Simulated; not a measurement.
Start from this file.

```cif
data_structure
_symmetry_space_group_name_H-M 'P 1'
_symmetry_Int_Tables_number 1
_cell_length_a 4.0134
_cell_length_b 4.0134
_cell_length_c 10.6960
_cell_angle_alpha 90.000
_cell_angle_beta 90.000
_cell_angle_gamma 90.000
_cell_volume 172.28
loop_
_atom_site_label
_atom_site_type_symbol
_atom_site_fract_x
_atom_site_fract_y
_atom_site_fract_z
_atom_site_occupancy
Zr1 Zr 0.00000 0.00000 0.00000 1
Zr2 Zr 0.00000 0.50000 0.25000 1
O1 O 0.50000 0.50000 0.29864 1
O2 O 0.00000 0.00000 0.20136 1
O3 O 0.00000 0.50000 0.45136 1
O4 O 0.00000 0.50000 0.04864 1
Zr3 Zr 0.50000 0.50000 0.50000 1
Zr4 Zr 0.50000 0.00000 0.75000 1
O5 O 0.00000 0.00000 0.79864 1
O6 O 0.50000 0.50000 0.70136 1
O7 O 0.50000 0.00000 0.95136 1
O8 O 0.50000 0.00000 0.54864 1
```

> Summarise the structure in words.

The material is ZrO₂. The lattice is body-centred tetragonal and the space group I4_1/amd (No. 141). Type of structure: anatase. One cell contains 4 Zr, 8 O, 12 atoms in all. The coordination shell of Zr holds six O at 2.07 to 2.15 Å. O is coordinated by three Zr at 2.07 to 2.15 Å. Some metal-metal contacts may not be counted. The bonds build a three-dimensional framework.

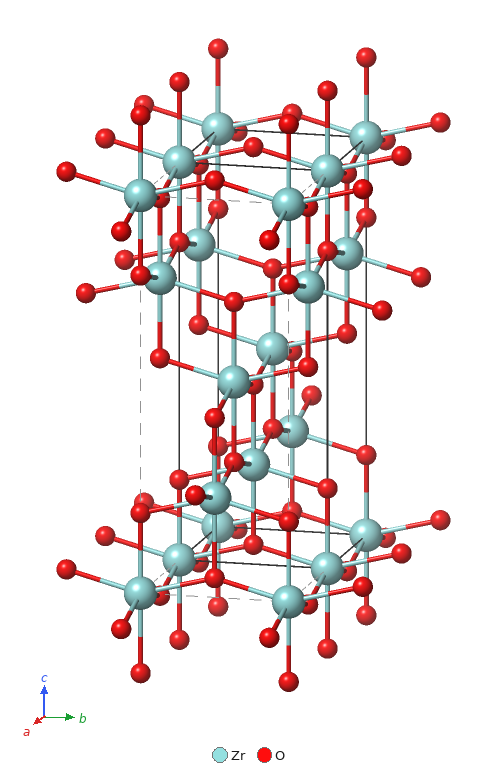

The image is a ball-and-stick drawing of a crystal, viewed slightly off an axis. Shown are 2×1×1 repeats of the conventional unit cell, one of them outlined in solid lines. Some neighbours outside the box are added. Colours: zirconium light teal, oxygen red.

The model was built from a structure listed in the Materials Project. Earlier steps of the study may have refined or changed the cell and positions. A calculation with the program used it as input.
